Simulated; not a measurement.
A series of calculations on Ag2O

### Relaxation

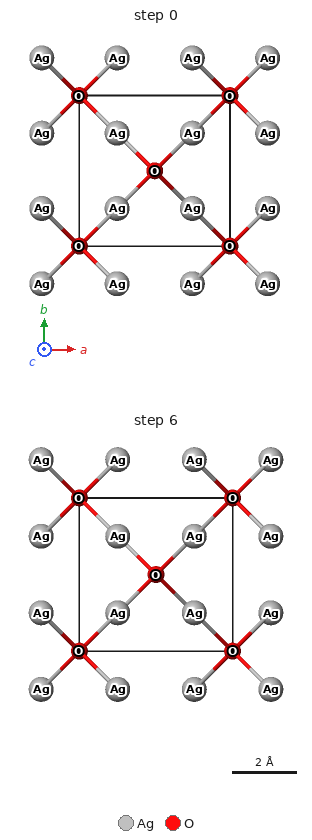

The structure of crystalline Ag₂O (set up in Pn-3m) before (top) and after (bottom) a relaxation, at one scale.

A ball-and-stick model of the cell of the calculation, seen along the c axis.

Level of theory: DFT PBE, scalar-relativistic, plane waves, PAW. Settings: plane-wave cutoff 420 eV; k-point mesh 8 × 8 × 8; occupations gaussian; smearing width 0.1 eV; no spin polarisation; cell and atoms relaxed; force threshold 0.005 eV/Å; at most 80 steps.

What changed between the two?

No atom moves by more than 0.005 Å relative to the cell. Cell: a = b = c 4.731 → 4.812 Å (+1.7 %). Volume +5.3 %. Near-neighbour distances that change, for instance: Ag–O 2.048 → 2.084 Å. The space group stays Pn-3m (No. 224). After 4 accepted moves (6 points after the start) the energy has fallen by 11.3 meV per atom. All forces vanish by symmetry, so only the cell relaxes. Pressure: 4.11 GPa at the start and 0.01 GPa at the end. At 2 points the geometry stayed and the basis and grid were re-selected for the new cell (energy shift of 1.9 meV per atom at most each time).

### A change

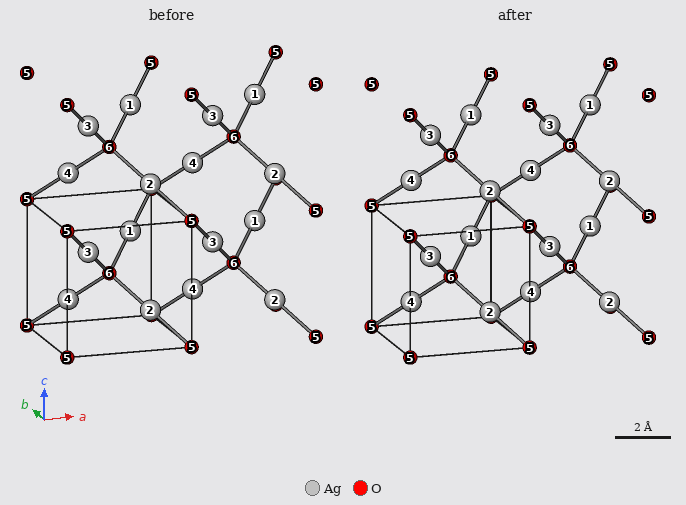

Left: crystalline Ag2O (set up in Pn-3m). Right: the same structure after one change, at the same scale. A ball-and-stick model of the cell of the calculation, repeated 2 × 1 × 2 with one cell outlined, seen slightly off an axis.

Theory: DFT PBE, scalar-relativistic, plane waves, PAW. Set-up: plane-wave cutoff 420 eV; k-point mesh 8 × 8 × 8; occupations gaussian; smearing width 0.1 eV; no spin polarisation.

### Which change leads from the left to the right?

Equal strain along all axes, −4.0 %, is applied. Symmetry leaves the atoms no freedom, so this is a single point.

### And its effect?

Near-neighbour distances before and after: Ag–O 2.084 → 2.000 Å. The space group stays Pn-3m (No. 224). The energy rises by 69.6 meV per atom. Pressure: 0.0 GPa before, 11.8 GPa after. All forces vanish by symmetry.

### Series

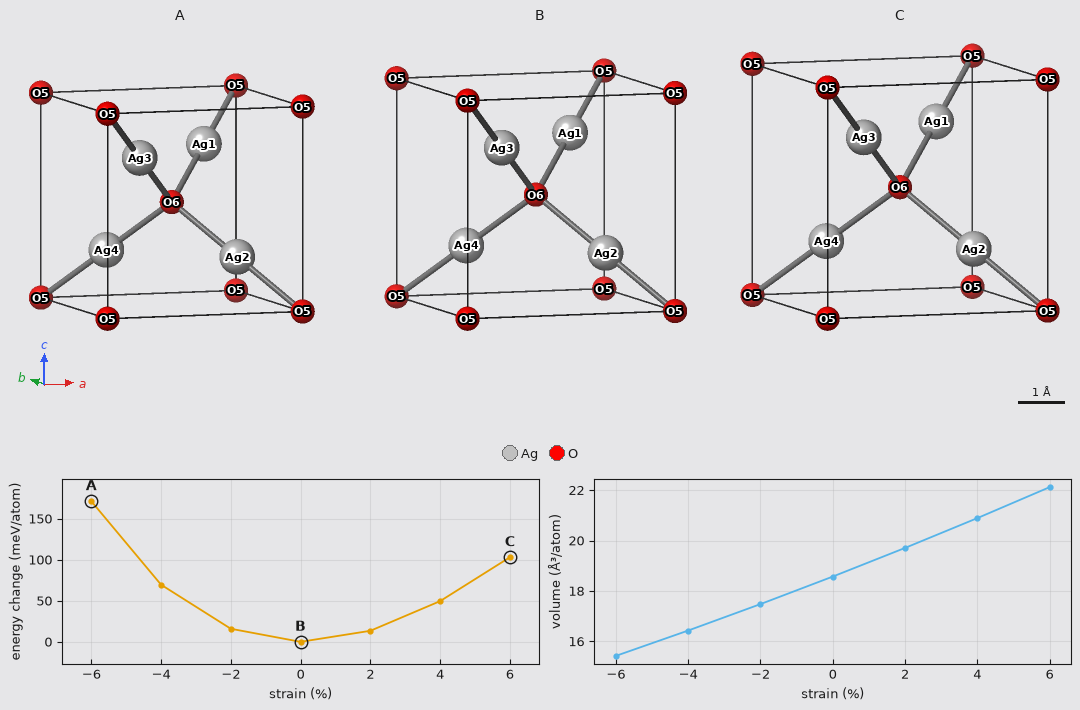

Members of a series of calculations on a crystal of Ag₂O (set up in Pn-3m), marked on the first curve. Style: ball-and-stick. Shown: the cell of the calculation, slightly off an axis.

Theory: DFT PBE, scalar-relativistic, plane waves, PAW. (plane-wave cutoff 420 eV; k-point mesh 8 × 8 × 8; occupations gaussian; smearing width 0.1 eV; no spin polarisation)

Which kind of strain is it, and how does the structure respond?

Answer. Equal strain along all axes, cell held, atoms relaxed. A (strain −6.0 %): energy change 171 meV/atom, volume 15.42 Å³ per atom. B (strain 0.0 %): energy change 0.0 meV/atom, volume 18.57 Å³ per atom. C (strain 6.0 %): energy change 103 meV/atom, volume 22.12 Å³ per atom. The rest compares A with C. Cell: a = b = c 4.523 → 5.101 Å (+12.8 %). Volume +43.4 %. Among the bonded contacts that change: Ag–O 1.959 → 2.209 Å.

Wall-clock times with 6 atoms in the input, where recorded: PBE single point (7 runs), 5.8 to 14 s each; PBE cell relaxation, 57 s. They ran on one thread of Arm Neoverse V2. Launch command: `dft run input.yaml --threads 1 --pin off --max-ram 2560MiB --backend cpu --events-out ev --progress --plain --runs-dir out`. Each time covers all that its run computed. The hosts were shared, and the program was a development build.
